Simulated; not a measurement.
System: substitution (removed Ba, added Ni) in BaS.

Structure:
```
CELL_PARAMETERS angstrom
0.00000 3.21430 3.21430
3.21430 0.00000 3.21430
3.21430 3.21430 0.00000
ATOMIC_POSITIONS crystal
Ba 0.00000 0.00000 0.00000
S 0.50000 0.50000 0.50000
```

How it was computed, with an electronic-structure code: charge states of a point defect in a periodic supercell, each relaxed, energies over the elements' standard states with the Fermi level at the host's valence band top, point-charge and potential alignment terms added, no band filling term, levels over that top; plane waves with PAW datasets; energies extrapolated to zero smearing. Level: PBE, allowed.

```csv
setting,value
host atoms in supercell,32
wave cutoff,420 eV
k mesh,2×2×2
occupations,Gaussian
smearing width,0.01 eV
k shift,"(0.5, 0.5, 0.5) (mesh steps)"
start displacement,0 Å
defect kind,substitution
removed element,Ba
added element,Ni
defect place,"(0, 0, 0) (fraction of the host cell vector)"
host gap,2.233 eV
static dielectric xx yy zz,"(15.31, 15.31, 15.31)"
```

Predict the formation energy of each charge state against the Fermi level.

The stable charge changes at 0.21 eV (+1/0) and 1.50 eV (0/−1) above the valence band top. Of the charges run, the lowest is +1 at the valence band top, 0 at mid-gap and −1 at the conduction band bottom, 2.23 eV higher. With the Fermi level at mid-gap the formation energy is 6.9 eV against the elements' standard states.

```
charge  formation energy with the Fermi level at the valence band top (eV)
    +1                                                                6.69
     0                                                                6.90
    -1                                                                8.40
```

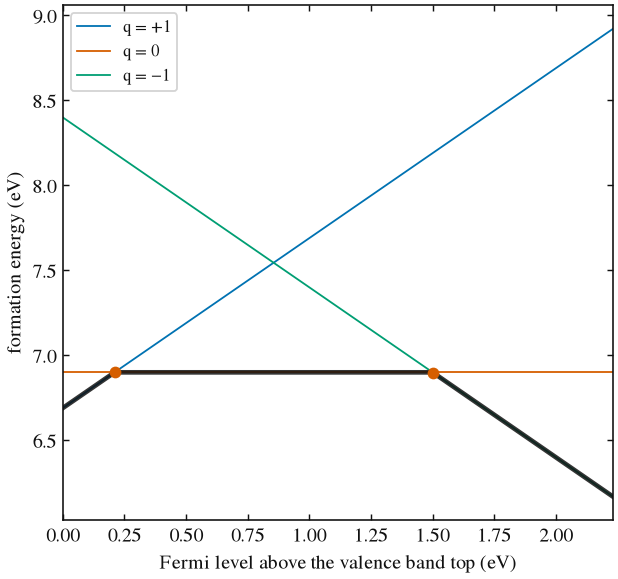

The thick line follows the lowest charge state; the axis spans the host's computed gap.

Keep in mind: another magnetic order may lie lower; charged cell in a neutralising background; coarse k mesh; narrow smearing for a metal; potential alignment in doubt; small supercell; symmetry that the supercell leaves at the site kept.

Wall-clock times with 32 atoms in the input: PBE single point, 7.5 s on 4 threads of Intel Xeon Platinum 8375C (Ice Lake); PBE relaxation (3 runs), 1.7 to 3.4 min each on 4 threads of Arm Neoverse V2. Launch command: `dft run input.yaml --threads 4 --pin off --max-ram 6144MiB --backend cpu --events-out ev --progress --plain --runs-dir out`. Each time covers all that its run computed. The machines were shared, so the times are rough. The program was a development build.
